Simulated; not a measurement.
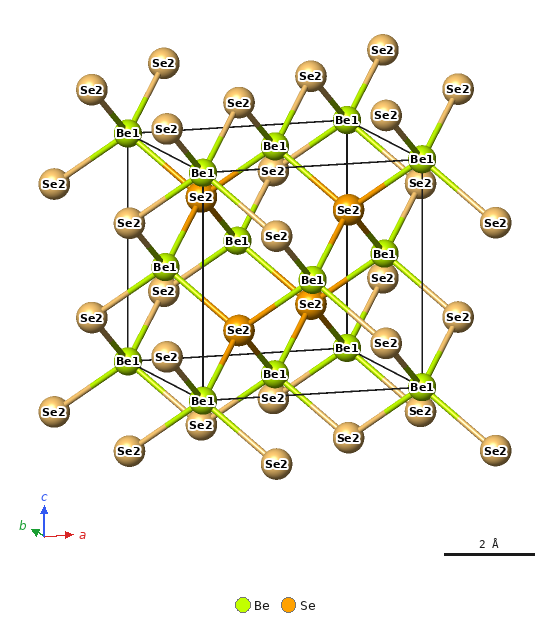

The structure (ball-and-stick view of the cell 4 times as large as that of the calculation, set on its symmetry axes, seen slightly off an axis; neighbours outside the cell are drawn fainter; atoms are numbered from 1 in the order of the input). Near neighbours in the crystal (not all of them lie inside the picture): Be has 4 Se at 2.24 Å; Se has 4 Be at 2.24 Å.

**BeSe: single-point calculation**

- system: BeSe (2 atoms in the cell)
- method: DFT, r2SCAN, plane waves, PAW, no spin polarisation

The structure derives from an entry of the Crystallography Open Database. The run did not end well. Figures and captions count atoms from 1; the log counts them from 0 in places.

## Input file
```yaml
crystal:
  lattice:
    - [0.0, 2.58099195375, 2.58099195375]
    - [2.58099195375, 0.0, 2.58099195375]
    - [2.58099195375, 2.58099195375, 0.0]
  atoms:
    - { symbol: Be, position: [0.0, 0.0, 0.0] }
    - { symbol: Se, position: [0.75, 0.75, 0.75] }
kpoints:
  mp_grid: { grid: [8, 8, 8] }
scf:
  occupations: { method: fixed }
  mixing: { algorithm: anderson, beta: 0.001, ndim: 1 }
  max_iter: 60
hamiltonian:
  xc: r2scan
  pseudopotentials: { kind: paw }
output:
  forces: true
  stress: true
  eigenvalues: true
  eigenstates:
    nscf_kmesh: { grid: [14, 14, 14] }
    de_dk: true
    e_range: [-9, 13.12469756741]
  optics:
    e_range: [0, 25]
    de: 0.2
    sigma: 0.25
    bands: { spectra_wanted_up_to: 25 }
    nscf_kmesh: { grid: [14, 14, 14] }
checkpoint:
  write: ck
  write_wavefunctions: false
```

Hardware: 1 thread of Intel Xeon (Sapphire Rapids), 64 GiB of memory available, shared host.

Run as:
```bash
dft run input.yaml --threads 1 --pin off --max-ram 3072MiB --backend cpu --events-out ev --progress --plain --runs-dir out
```

## Log
```
Engine: dft, x86_64-unknown-linux-gnu
Pseudopotentials: kind: paw
Pseudopotential: Be, paw, valence charge 2, recommended cutoff 500 eV (meta_gga), Be.paw
Pseudopotential: Se, paw, valence charge 16, recommended cutoff 500 eV (meta_gga), Se.paw
Functional definition: r2SCAN
  parameter k0 = 0.174
  parameter k1 = 0.065
  parameter a1 = 4.9479
  exchange = r2scan_x(k0 = k0, k1 = k1, a1 = a1)
  correlation = r2scan_c
Crystal: 2 atoms, lattice volume = 34.387 Å³
Basis set: ecut = 500 eV, 893 PW (Γ), exchange–correlation on 108×108×108 points (64 copies of the dense FFT grid, shifted against one another)
Bands: 13, of which v1, the nominal top of the filled ones, is band 9 counted from 1 (8 counted from 0)
Symmetry: 24 space group operations
Space group: F-43m (ITA 216), of the structure as read, at distance tolerance 3.3e-5 Å
k-points: 29 of 512 (time reversal used)
Non-local potential: Be, projectors of the file, l = 0: 2, l = 1: 2, l = 2: 1
Non-local potential: Se, projectors of the file, l = 0: 2, l = 1: 2, l = 2: 3, l = 3: 1
PAW form: soft (Blöchl's): semilocal exchange-correlation on the pseudo side does not see the compensation charge
PAW frozen core: Be, regenerated for the run's functional (the file was generated under x = pbe(κ = 0.804, μ = 0.2195149727645171), c = pbe(β = 0.06672455060314922))
PAW frozen core: Se, regenerated for the run's functional (the file was generated under x = pbe(κ = 0.804, μ = 0.2195149727645171), c = pbe(β = 0.06672455060314922))
PAW one-centre angular grid: Be, 302 points (default); XC on 255 of its mesh's 2635 points in the sphere
PAW one-centre angular grid: Se, 590 points (default); XC on 160 Gauss nodes
Initial density: superposition of atomic densities (neutral atoms: chi_scale 0, normalization atom), corrected by the library's trained network
Initial wavefunctions: pseudopotential atomic-orbital guess
Functional: x = r2scan, c = r2scan; τ floored in thin density (d = 2e-4 eV/Å³)
SCF iter   1: F=—  HF=-5573.288875 eV  |F-HF|=—  |Δ(HF+E_count)|=         —  Δρ=5.23e-3  dr2=1.43e-2  dr2_τ=2.38e-2  ethr=1.77e-3  ⟨swp⟩=4.4  Hψ=1975  notcnv=0  defer=46
preconditioner: auto → Resta (q_TF=auto, 2.449 Å⁻¹)  ε∞=2.9  [insulator: Δε(μ)=3.097 eV  Ē_g=12.936 eV  n_scr=14 (ndim 1)  ℏωp=17.9 eV  f_vac=0.010  ε∞_Penn≈2.9]
SCF iter   2: F=—  HF=-5573.345134 eV  |F-HF|=—  |Δ(HF+E_count)|=   5.63e-2  Δρ=5.85e-3  dr2=1.77e-2  dr2_τ=6.02e-5  ethr=7.92e-5  ⟨swp⟩=2.0  Hψ=791  notcnv=0  defer=52
SCF iter   3: F=—  HF=-5573.345566 eV  |F-HF|=—  |Δ(HF+E_count)|=   4.32e-4  Δρ=5.87e-3  dr2=1.78e-2  dr2_τ=7.12e-5  ethr=7.92e-5  ⟨swp⟩=1.0  Hψ=377  notcnv=0  defer=16
SCF iter   4: F=—  HF=-5573.345566 eV  |F-HF|=—  |Δ(HF+E_count)|=   7.13e-8  Δρ=5.87e-3  dr2=1.78e-2  dr2_τ=7.19e-5  ethr=7.92e-5  ⟨swp⟩=1.0  Hψ=377  notcnv=0
SCF iter   5: F=—  HF=-5573.345552 eV  |F-HF|=—  |Δ(HF+E_count)|=   1.49e-5  Δρ=5.86e-3  dr2=1.78e-2  dr2_τ=7.17e-5  ethr=7.92e-5  ⟨swp⟩=1.0  Hψ=377  notcnv=0
SCF iter   6: F=—  HF=-5573.345536 eV  |F-HF|=—  |Δ(HF+E_count)|=   1.55e-5  Δρ=5.85e-3  dr2=1.77e-2  dr2_τ=7.16e-5  ethr=7.92e-5  ⟨swp⟩=1.0  Hψ=377  notcnv=0
SCF iter   7: F=—  HF=-5573.345520 eV  |F-HF|=—  |Δ(HF+E_count)|=   1.61e-5  Δρ=5.85e-3  dr2=1.77e-2  dr2_τ=7.15e-5  ethr=7.92e-5  ⟨swp⟩=1.0  Hψ=377  notcnv=0
SCF iter   8: F=—  HF=-5573.345504 eV  |F-HF|=—  |Δ(HF+E_count)|=   1.57e-5  Δρ=5.84e-3  dr2=1.76e-2  dr2_τ=7.13e-5  ethr=7.92e-5  ⟨swp⟩=1.0  Hψ=377  notcnv=0
SCF iter   9: F=—  HF=-5573.345488 eV  |F-HF|=—  |Δ(HF+E_count)|=   1.58e-5  Δρ=5.84e-3  dr2=1.76e-2  dr2_τ=7.12e-5  ethr=7.92e-5  ⟨swp⟩=1.0  Hψ=377  notcnv=0
SCF iter  10: F=—  HF=-5573.345473 eV  |F-HF|=—  |Δ(HF+E_count)|=   1.59e-5  Δρ=5.83e-3  dr2=1.76e-2  dr2_τ=7.10e-5  ethr=7.92e-5  ⟨swp⟩=1.0  Hψ=377  notcnv=0
SCF iter  11: F=—  HF=-5573.345456 eV  |F-HF|=—  |Δ(HF+E_count)|=   1.61e-5  Δρ=5.82e-3  dr2=1.75e-2  dr2_τ=7.09e-5  ethr=7.92e-5  ⟨swp⟩=1.0  Hψ=377  notcnv=0
SCF iter  12: F=—  HF=-5573.345441 eV  |F-HF|=—  |Δ(HF+E_count)|=   1.54e-5  Δρ=5.82e-3  dr2=1.75e-2  dr2_τ=7.08e-5  ethr=7.92e-5  ⟨swp⟩=1.0  Hψ=377  notcnv=0
SCF iter  13: F=—  HF=-5573.345426 eV  |F-HF|=—  |Δ(HF+E_count)|=   1.54e-5  Δρ=5.81e-3  dr2=1.74e-2  dr2_τ=7.06e-5  ethr=7.92e-5  ⟨swp⟩=1.0  Hψ=377  notcnv=0
SCF iter  14: F=—  HF=-5573.345410 eV  |F-HF|=—  |Δ(HF+E_count)|=   1.57e-5  Δρ=5.80e-3  dr2=1.74e-2  dr2_τ=7.05e-5  ethr=7.92e-5  ⟨swp⟩=1.0  Hψ=377  notcnv=0
SCF iter  15: F=—  HF=-5573.345394 eV  |F-HF|=—  |Δ(HF+E_count)|=   1.55e-5  Δρ=5.80e-3  dr2=1.74e-2  dr2_τ=7.03e-5  ethr=7.92e-5  ⟨swp⟩=1.0  Hψ=377  notcnv=0
SCF iter  16: F=—  HF=-5573.345379 eV  |F-HF|=—  |Δ(HF+E_count)|=   1.53e-5  Δρ=5.79e-3  dr2=1.73e-2  dr2_τ=7.02e-5  ethr=7.92e-5  ⟨swp⟩=1.0  Hψ=377  notcnv=0
SCF iter  17: F=—  HF=-5573.345364 eV  |F-HF|=—  |Δ(HF+E_count)|=   1.49e-5  Δρ=5.78e-3  dr2=1.73e-2  dr2_τ=7.01e-5  ethr=7.92e-5  ⟨swp⟩=1.0  Hψ=377  notcnv=0
SCF iter  18: F=—  HF=-5573.345348 eV  |F-HF|=—  |Δ(HF+E_count)|=   1.57e-5  Δρ=5.78e-3  dr2=1.72e-2  dr2_τ=6.99e-5  ethr=7.92e-5  ⟨swp⟩=1.0  Hψ=377  notcnv=0
SCF iter  19: F=—  HF=-5573.345333 eV  |F-HF|=—  |Δ(HF+E_count)|=   1.51e-5  Δρ=5.77e-3  dr2=1.72e-2  dr2_τ=6.98e-5  ethr=7.92e-5  ⟨swp⟩=1.0  Hψ=377  notcnv=0
SCF iter  20: F=—  HF=-5573.345318 eV  |F-HF|=—  |Δ(HF+E_count)|=   1.53e-5  Δρ=5.76e-3  dr2=1.72e-2  dr2_τ=6.97e-5  ethr=7.92e-5  ⟨swp⟩=1.0  Hψ=377  notcnv=0
SCF iter  21: F=—  HF=-5573.345303 eV  |F-HF|=—  |Δ(HF+E_count)|=   1.51e-5  Δρ=5.76e-3  dr2=1.71e-2  dr2_τ=6.95e-5  ethr=7.92e-5  ⟨swp⟩=1.0  Hψ=377  notcnv=0
SCF iter  22: F=—  HF=-5573.345288 eV  |F-HF|=—  |Δ(HF+E_count)|=   1.54e-5  Δρ=5.75e-3  dr2=1.71e-2  dr2_τ=6.94e-5  ethr=7.92e-5  ⟨swp⟩=1.0  Hψ=377  notcnv=0
SCF iter  23: F=—  HF=-5573.345273 eV  |F-HF|=—  |Δ(HF+E_count)|=   1.47e-5  Δρ=5.75e-3  dr2=1.70e-2  dr2_τ=6.92e-5  ethr=7.92e-5  ⟨swp⟩=1.0  Hψ=377  notcnv=0
SCF iter  24: F=—  HF=-5573.345257 eV  |F-HF|=—  |Δ(HF+E_count)|=   1.54e-5  Δρ=5.74e-3  dr2=1.70e-2  dr2_τ=6.91e-5  ethr=7.92e-5  ⟨swp⟩=1.0  Hψ=377  notcnv=0
SCF iter  25: F=—  HF=-5573.345242 eV  |F-HF|=—  |Δ(HF+E_count)|=   1.50e-5  Δρ=5.73e-3  dr2=1.70e-2  dr2_τ=6.90e-5  ethr=7.92e-5  ⟨swp⟩=1.0  Hψ=377  notcnv=0
SCF iter  26: F=—  HF=-5573.345228 eV  |F-HF|=—  |Δ(HF+E_count)|=   1.45e-5  Δρ=5.73e-3  dr2=1.69e-2  dr2_τ=6.88e-5  ethr=7.92e-5  ⟨swp⟩=1.0  Hψ=377  notcnv=0
SCF iter  27: F=—  HF=-5573.345213 eV  |F-HF|=—  |Δ(HF+E_count)|=   1.51e-5  Δρ=5.72e-3  dr2=1.69e-2  dr2_τ=6.87e-5  ethr=7.92e-5  ⟨swp⟩=1.0  Hψ=377  notcnv=0
SCF iter  28: F=—  HF=-5573.345198 eV  |F-HF|=—  |Δ(HF+E_count)|=   1.47e-5  Δρ=5.71e-3  dr2=1.68e-2  dr2_τ=6.86e-5  ethr=7.92e-5  ⟨swp⟩=1.0  Hψ=377  notcnv=0
SCF iter  29: F=—  HF=-5573.345183 eV  |F-HF|=—  |Δ(HF+E_count)|=   1.48e-5  Δρ=5.71e-3  dr2=1.68e-2  dr2_τ=6.84e-5  ethr=7.92e-5  ⟨swp⟩=1.0  Hψ=377  notcnv=0
SCF iter  30: F=—  HF=-5573.345169 eV  |F-HF|=—  |Δ(HF+E_count)|=   1.43e-5  Δρ=5.70e-3  dr2=1.68e-2  dr2_τ=6.83e-5  ethr=7.92e-5  ⟨swp⟩=1.0  Hψ=377  notcnv=0
SCF iter  31: F=—  HF=-5573.345154 eV  |F-HF|=—  |Δ(HF+E_count)|=   1.45e-5  Δρ=5.69e-3  dr2=1.67e-2  dr2_τ=6.82e-5  ethr=7.92e-5  ⟨swp⟩=1.0  Hψ=377  notcnv=0
SCF iter  32: F=—  HF=-5573.345140 eV  |F-HF|=—  |Δ(HF+E_count)|=   1.45e-5  Δρ=5.69e-3  dr2=1.67e-2  dr2_τ=6.80e-5  ethr=7.92e-5  ⟨swp⟩=1.0  Hψ=377  notcnv=0
SCF iter  33: F=—  HF=-5573.345125 eV  |F-HF|=—  |Δ(HF+E_count)|=   1.49e-5  Δρ=5.68e-3  dr2=1.67e-2  dr2_τ=6.79e-5  ethr=7.92e-5  ⟨swp⟩=1.0  Hψ=377  notcnv=0
SCF iter  34: F=—  HF=-5573.345111 eV  |F-HF|=—  |Δ(HF+E_count)|=   1.45e-5  Δρ=5.68e-3  dr2=1.66e-2  dr2_τ=6.78e-5  ethr=7.92e-5  ⟨swp⟩=1.0  Hψ=377  notcnv=0
SCF iter  35: F=—  HF=-5573.345096 eV  |F-HF|=—  |Δ(HF+E_count)|=   1.46e-5  Δρ=5.67e-3  dr2=1.66e-2  dr2_τ=6.76e-5  ethr=7.92e-5  ⟨swp⟩=1.0  Hψ=377  notcnv=0
SCF iter  36: F=—  HF=-5573.345081 eV  |F-HF|=—  |Δ(HF+E_count)|=   1.49e-5  Δρ=5.66e-3  dr2=1.65e-2  dr2_τ=6.75e-5  ethr=7.92e-5  ⟨swp⟩=1.0  Hψ=377  notcnv=0
SCF iter  37: F=—  HF=-5573.345066 eV  |F-HF|=—  |Δ(HF+E_count)|=   1.50e-5  Δρ=5.66e-3  dr2=1.65e-2  dr2_τ=6.74e-5  ethr=7.92e-5  ⟨swp⟩=1.0  Hψ=377  notcnv=0
SCF iter  38: F=—  HF=-5573.345052 eV  |F-HF|=—  |Δ(HF+E_count)|=   1.42e-5  Δρ=5.65e-3  dr2=1.65e-2  dr2_τ=6.72e-5  ethr=7.92e-5  ⟨swp⟩=1.0  Hψ=377  notcnv=0
SCF iter  39: F=—  HF=-5573.345037 eV  |F-HF|=—  |Δ(HF+E_count)|=   1.46e-5  Δρ=5.64e-3  dr2=1.64e-2  dr2_τ=6.71e-5  ethr=7.92e-5  ⟨swp⟩=1.0  Hψ=377  notcnv=0
SCF iter  40: F=—  HF=-5573.345023 eV  |F-HF|=—  |Δ(HF+E_count)|=   1.39e-5  Δρ=5.64e-3  dr2=1.64e-2  dr2_τ=6.70e-5  ethr=7.92e-5  ⟨swp⟩=1.0  Hψ=377  notcnv=0
SCF iter  41: F=—  HF=-5573.345009 eV  |F-HF|=—  |Δ(HF+E_count)|=   1.43e-5  Δρ=5.63e-3  dr2=1.64e-2  dr2_τ=6.68e-5  ethr=7.92e-5  ⟨swp⟩=1.0  Hψ=377  notcnv=0
SCF iter  42: F=—  HF=-5573.344995 eV  |F-HF|=—  |Δ(HF+E_count)|=   1.42e-5  Δρ=5.63e-3  dr2=1.63e-2  dr2_τ=6.67e-5  ethr=7.92e-5  ⟨swp⟩=1.0  Hψ=377  notcnv=0
SCF iter  43: F=—  HF=-5573.344981 eV  |F-HF|=—  |Δ(HF+E_count)|=   1.42e-5  Δρ=5.62e-3  dr2=1.63e-2  dr2_τ=6.66e-5  ethr=7.92e-5  ⟨swp⟩=1.0  Hψ=377  notcnv=0
SCF iter  44: F=—  HF=-5573.344966 eV  |F-HF|=—  |Δ(HF+E_count)|=   1.47e-5  Δρ=5.61e-3  dr2=1.62e-2  dr2_τ=6.64e-5  ethr=7.92e-5  ⟨swp⟩=1.0  Hψ=377  notcnv=0
SCF iter  45: F=—  HF=-5573.344952 eV  |F-HF|=—  |Δ(HF+E_count)|=   1.41e-5  Δρ=5.61e-3  dr2=1.62e-2  dr2_τ=6.63e-5  ethr=7.92e-5  ⟨swp⟩=1.0  Hψ=377  notcnv=0
SCF iter  46: F=—  HF=-5573.344938 eV  |F-HF|=—  |Δ(HF+E_count)|=   1.40e-5  Δρ=5.60e-3  dr2=1.62e-2  dr2_τ=6.62e-5  ethr=7.92e-5  ⟨swp⟩=1.0  Hψ=377  notcnv=0
SCF iter  47: F=—  HF=-5573.344924 eV  |F-HF|=—  |Δ(HF+E_count)|=   1.43e-5  Δρ=5.59e-3  dr2=1.61e-2  dr2_τ=6.61e-5  ethr=7.92e-5  ⟨swp⟩=1.0  Hψ=377  notcnv=0
SCF iter  48: F=—  HF=-5573.344910 eV  |F-HF|=—  |Δ(HF+E_count)|=   1.38e-5  Δρ=5.59e-3  dr2=1.61e-2  dr2_τ=6.59e-5  ethr=7.92e-5  ⟨swp⟩=1.0  Hψ=377  notcnv=0
SCF iter  49: F=—  HF=-5573.344896 eV  |F-HF|=—  |Δ(HF+E_count)|=   1.38e-5  Δρ=5.58e-3  dr2=1.61e-2  dr2_τ=6.58e-5  ethr=7.92e-5  ⟨swp⟩=1.0  Hψ=377  notcnv=0
SCF iter  50: F=—  HF=-5573.344883 eV  |F-HF|=—  |Δ(HF+E_count)|=   1.36e-5  Δρ=5.58e-3  dr2=1.60e-2  dr2_τ=6.57e-5  ethr=7.92e-5  ⟨swp⟩=1.0  Hψ=377  notcnv=0
SCF iter  51: F=—  HF=-5573.344868 eV  |F-HF|=—  |Δ(HF+E_count)|=   1.41e-5  Δρ=5.57e-3  dr2=1.60e-2  dr2_τ=6.55e-5  ethr=7.92e-5  ⟨swp⟩=1.0  Hψ=377  notcnv=0
SCF iter  52: F=—  HF=-5573.344854 eV  |F-HF|=—  |Δ(HF+E_count)|=   1.39e-5  Δρ=5.56e-3  dr2=1.59e-2  dr2_τ=6.54e-5  ethr=7.92e-5  ⟨swp⟩=1.0  Hψ=377  notcnv=0
SCF iter  53: F=—  HF=-5573.344840 eV  |F-HF|=—  |Δ(HF+E_count)|=   1.40e-5  Δρ=5.56e-3  dr2=1.59e-2  dr2_τ=6.53e-5  ethr=7.92e-5  ⟨swp⟩=1.0  Hψ=377  notcnv=0
SCF iter  54: F=—  HF=-5573.344827 eV  |F-HF|=—  |Δ(HF+E_count)|=   1.37e-5  Δρ=5.55e-3  dr2=1.59e-2  dr2_τ=6.52e-5  ethr=7.92e-5  ⟨swp⟩=1.0  Hψ=377  notcnv=0
SCF iter  55: F=—  HF=-5573.344814 eV  |F-HF|=—  |Δ(HF+E_count)|=   1.31e-5  Δρ=5.55e-3  dr2=1.58e-2  dr2_τ=6.50e-5  ethr=7.92e-5  ⟨swp⟩=1.0  Hψ=377  notcnv=0
SCF iter  56: F=—  HF=-5573.344800 eV  |F-HF|=—  |Δ(HF+E_count)|=   1.36e-5  Δρ=5.54e-3  dr2=1.58e-2  dr2_τ=6.49e-5  ethr=7.92e-5  ⟨swp⟩=1.0  Hψ=377  notcnv=0
SCF iter  57: F=—  HF=-5573.344787 eV  |F-HF|=—  |Δ(HF+E_count)|=   1.34e-5  Δρ=5.53e-3  dr2=1.58e-2  dr2_τ=6.48e-5  ethr=7.92e-5  ⟨swp⟩=1.0  Hψ=377  notcnv=0
SCF iter  58: F=—  HF=-5573.344784 eV  |F-HF|=—  |Δ(HF+E_count)|=   2.77e-6  Δρ=5.53e-3  dr2=1.57e-2  dr2_τ=6.47e-5  ethr=7.92e-5  ⟨swp⟩=1.0  Hψ=870  notcnv=0
SCF iter  59: F=—  HF=-5573.344771 eV  |F-HF|=—  |Δ(HF+E_count)|=   1.33e-5  Δρ=5.52e-3  dr2=1.57e-2  dr2_τ=6.45e-5  ethr=7.92e-5  ⟨swp⟩=1.0  Hψ=870  notcnv=0
SCF iter  60: F=—  HF=-5573.344757 eV  |F-HF|=—  |Δ(HF+E_count)|=   1.32e-5  Δρ=5.51e-3  dr2=1.57e-2  dr2_τ=6.44e-5  ethr=7.92e-5  ⟨swp⟩=1.0  Hψ=870  notcnv=0
```

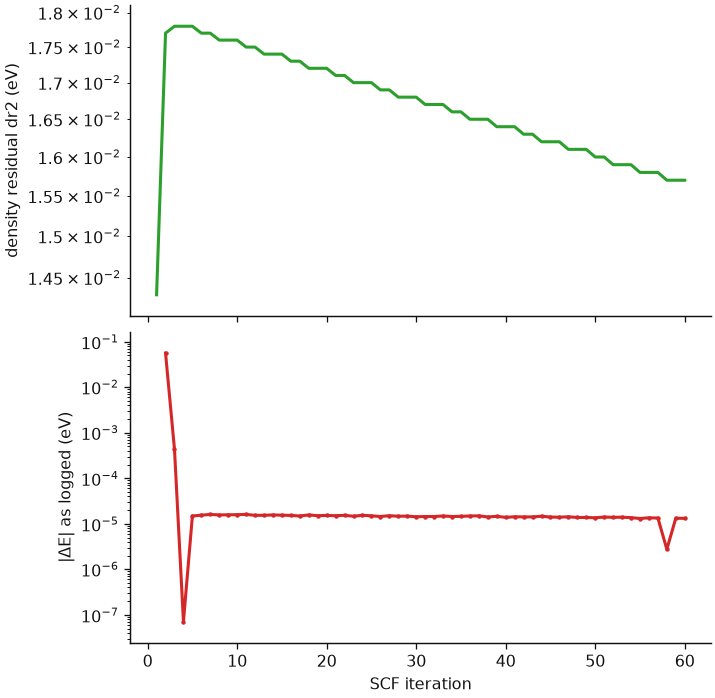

Convergence of the self-consistent field: density residual dr2 and size of the energy change against the SCF iteration. The residual stalls near 0.015 and no longer falls.

```
Error: did not converge after 60 iterations: dr2 = 1.57e-2 (threshold 1.00e-11), under the density mixer `anderson`; at k-index 0, counted from 0 in this SCF's own list of k-points, the highest band that the last eigensolve's fill by count filled, 6.538896 eV, and the lowest that it left empty, 11.585951 eV, lay 5.047e0 eV apart, the closest at any k-point: where those lie closer than the levels still move from one iteration to the next, and no symmetry of the run holds them equal, such a fill need not settle, and opposed starting moments at zero total moment, or else a narrow smearing, may settle it (`scf.occupations.method`, Limitations, in the input reference); raise `scf.max_iter`, which need not help a stalled SCF, or adjust the mixing (`scf.mixing`) or, under a smearing, its width (`scf.occupations.width`, in either direction: another width is another result); this SCF holds its density and magnetisation to the symmetry operations that it keeps, and cannot end on a state that breaks one of them: if the state sought breaks one, re-run with `crystal.symmetry.detect: false`, without `crystal.symmetry.time_reversal: true`, on a non-collinear deck whose state breaks time reversal, with `crystal.symmetry.time_reversal: false` beside it (there exact exchange or a DFT+U term alone can polarise the run; a magnetic state wants starting moments), where the deck allows it (that run may end on another state, and need not converge either); this run sums exchange and correlation on more points than the dense box has (`basis.xc_grid`), where a deck that converges on the dense box may not converge: try another level (where the key is left out runs that use forces, runs that use the stress, dielectric runs by a finite field, finite-displacement phonons, runs of phonons.displacement_patterns under a GGA or a meta-GGA, phonons by method: dfpt, dielectric runs by the response, runs on support functions, runs on PAW files under a meta-GGA or a hybrid on one, runs at kind: all_electron or under a hybrid on a GGA, runs under a text's formulas of a gradient, and runs on PAW files that evaluate rPW86 or Becke's exchange or LYP's correlation can take a finer level, which can go by the root key accuracy; a number is taken as typed), or, where it is served, `1`, the dense box, on which forces and the stress change with where the atoms sit on the grid; a lower level also moves a field's Born charges, by the response (dielectric, § Limitations, in the input reference) or by a finite field; under a meta-GGA, try another mixer (`scf.mixing.algorithm: broyden`); mind that the stability of the state on which such a run converges can go unchecked at the default of `scf.lower_state_search`; see `basis.xc_grid`, Limitations; the deck sets no `scf.convergence.dr2_threshold`, so that threshold comes from the default of a run that gives the slopes of its levels on PAW or all-electron files (`output.eigenstates.de_dk`), which is tighter than a plain SCF's
```

## What the run reported

```json
{"quantity": "outcome", "value": "not converged"}
{"quantity": "space group (tolerance 0.01 Å)", "value": "F-43m (216)"}
{"quantity": "wall time", "value": "7.6 s"}
{"quantity": "peak memory", "value": "0.38 GiB"}
```

## Diagnosis

A setting was made wrong on purpose: mixing far too weak (`scf.mixing`). So small a step barely moves the density in each iteration. The run did not converge: “did not converge after 60 iterations: dr2 = 1.57e-2 (threshold 1.00e-11), under the density mixer `anderson` …” Its last values are not results.
